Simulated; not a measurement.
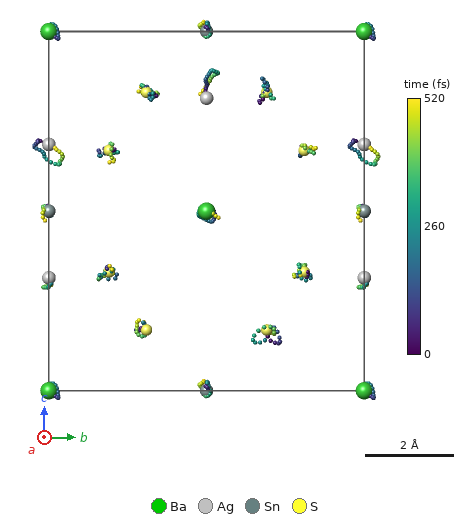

First-principles dynamics of BaAg2SnS4 with an Ag vacancy (15 atoms in the cell), 520 fs long. Dots mark each atom's position at evenly spaced times, coloured by time; spheres stand at the starting positions. Seen along the a axis in the simulation cell.

Method: DFT PBE-D3(BJ), scalar-relativistic, plane waves, PAW. Run with plane-wave cutoff 420 eV; k-point mesh 1 × 1 × 1; Fermi-Dirac smearing 0.05 eV; low-accuracy preset; Nosé-Hoover thermostat (NVT); set temperature 700 K; time step 2 fs; thermostat time 200.0 fs.

Input file:
```yaml
accuracy: low
crystal:
  lattice:
    - [6.847338, 0.0, 0.0]
    - [0.0, 7.240087, 0.0]
    - [0.0, 0.0, 8.245869]
  atoms:
    - { symbol: Ba, position: [0.0, 0.0, 0.0] }
    - { symbol: Ag, position: [0.5, 0.0, 0.3144366] }
    - { symbol: Sn, position: [0.0, 0.0, 0.5] }
    - { symbol: S, position: [0.2031716, 0.8092391, 0.6691691] }
    - { symbol: S, position: [0.2968284, 0.6907609, 0.1691691] }
    - { symbol: S, position: [0.2031716, 0.1907609, 0.3308309] }
    - { symbol: S, position: [0.2968284, 0.3092391, 0.8308309] }
    - { symbol: Ba, position: [0.5, 0.5, 0.5] }
    - { symbol: Ag, position: [0.0, 0.5, 0.8144366] }
    - { symbol: Ag, position: [0.5, 0.0, 0.6855634] }
    - { symbol: Sn, position: [0.5, 0.5, 0.0] }
    - { symbol: S, position: [0.7031716, 0.3092391, 0.1691691] }
    - { symbol: S, position: [0.7968284, 0.1907609, 0.6691691] }
    - { symbol: S, position: [0.7031716, 0.6907609, 0.8308309] }
    - { symbol: S, position: [0.7968284, 0.8092391, 0.3308309] }
basis:
  ecutwfc: 420.0
kpoints:
  mp_grid: { grid: [1, 1, 1] }
hamiltonian:
  xc: pbe
  dispersion: d3bj
scf:
  occupations: { method: fermi_dirac, width: 0.05 }
  lower_state_search: "off"
md:
  timestep: 2
  n_steps: 260
  ensemble: nvt_nose_hoover
  temperature: 700.0
  initial_velocities: maxwell_boltzmann
  seed: 841095
  nose_hoover: { tau: 200.0, chain_length: 5 }
```

Launched with:
```bash
dft run input.yaml --threads 1 --pin off --max-ram 3072MiB --backend cpu --events-out ev --progress --plain --runs-dir out
```

> What do the traces tell about the motion?

In the second half of the run the atoms are, in the root-mean-square, this far from where they began (common drift taken out): Ag 0.41 Å, S 0.23 Å, Ba 0.18 Å, Sn 0.15 Å. That is small against the typical shortest distance between atoms in the first frame, about 2.4 Å: the atoms vibrate about their sites and the arrangement holds. The mean temperature in the second half is 597 K (standard deviation 81 K). The potential energy in the second half lies on average 58.3 meV per atom above the first frame.

Limits of the set-up: the cell has an odd number of electrons but was run without spin polarisation; the program's low-accuracy preset was used; the periodic images lie only 6.8 Å apart, so the values are limited by the cell's size.

The PBE-D3(BJ) dynamics run behind this (15 atoms in its input) took 12 min (wall time) on one thread of Arm Neoverse V1, with a peak memory of 0.52 GiB. The host was shared, and the program was a development build.
